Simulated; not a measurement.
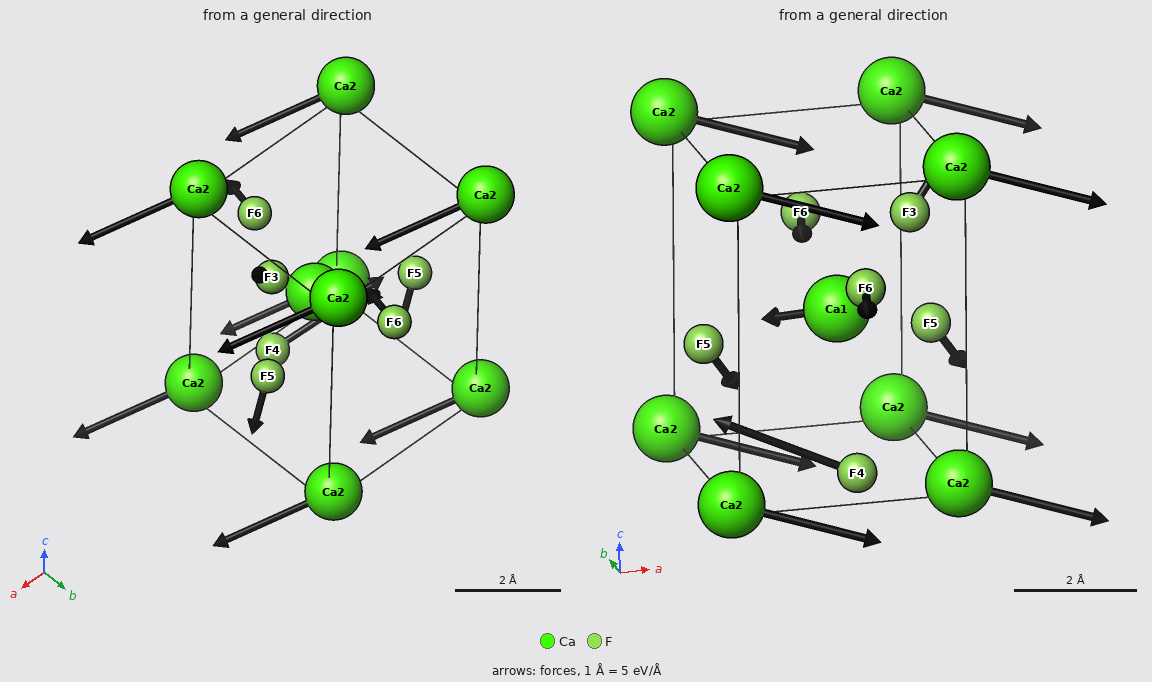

Drawn in the spheres-only manner and seen from two general directions. Lines trace the edges of the simulation cell. The arrows are the computed forces on the atoms.

System: CaF2. Level of theory and settings: DFT PBE, scalar-relativistic, plane waves, PAW, wavefunction cutoff 420 eV, a 6×6×4 k-point grid, Gaussian smearing of 0.05 eV, no spin polarisation.

Are the forces small enough to call this converged?

Answer. No. The atoms still feel forces of up to about 11 eV/Å, far above a usual threshold of 0.01 to 0.03 eV/Å.

How do the mean forces compare between the elements?

Answer. Mean magnitudes: about Ca 7.2 eV/Å, F 6 eV/Å.

The structure was taken from a structure as deposited in the Crystallography Open Database. The cell was then strained or its atoms displaced on purpose. A calculation with the program used it as input.

The PBE single point behind this (6 atoms in its input) needed 26 s (wall time) on one thread of Arm Neoverse V1, with a peak memory of 0.38 GiB. The host was shared with other jobs. The program was a development build.
